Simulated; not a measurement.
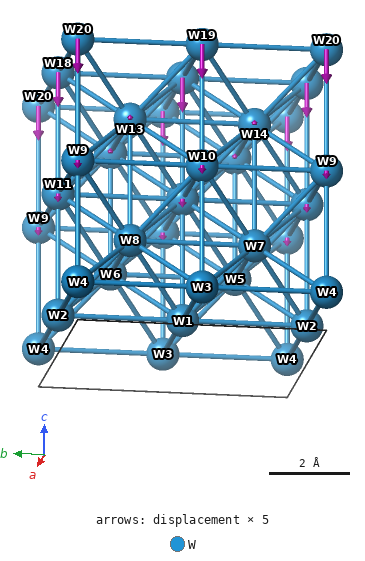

A constrained relaxation of a slab of composition W (cut from the Im-3m phase). The starting structure is drawn; purple arrows show the displacements, magnified 5 times.

A ball-and-stick model of the cell of the calculation, outlined in the plane, without the vacuum (origin shifted), seen from a free direction.

Case: clean slab, lower planes held. The slab is the (1 0 0) face of W. 8 atoms are held fixed.

Method: DFT PBE, scalar-relativistic, plane waves, PAW. Set-up: plane-wave cutoff 420 eV; k-point mesh 3 × 3 × 1; occupations gaussian; smearing width 0.1 eV; no spin polarisation; dipole correction; atoms relaxed in a fixed cell; force threshold 0.03 eV/Å; at most 70 steps.

Q: Describe the change and its energy.

A: The largest moves, 0.18 Å, are those of W atoms. The cell stays as it was. Among the contacts that change: W–W 3.184 → 3.045 Å, W–W 2.757 → 2.643 Å, W–W 3.184 → 3.140 Å, W–W 2.757 → 2.797 Å. After 4 accepted moves (5 points after the start) the energy has fallen by 0.679 eV per cell of the calculation. The largest force component left free by the constraints goes from 1.6 to 0.018 eV/Å. 1 step only repeated the SCF at the same geometry.

A run of the PBE relaxation behind this (20 atoms in its input) took 83 s of wall time on 4 threads of Arm Neoverse V2, with a peak memory of 2 GiB. Command: `dft run input.yaml --threads 4 --pin off --max-ram 10240MiB --backend cpu --events-out ev --progress --plain --runs-dir out`. The host was shared, so the time is rough. The program was a development build.
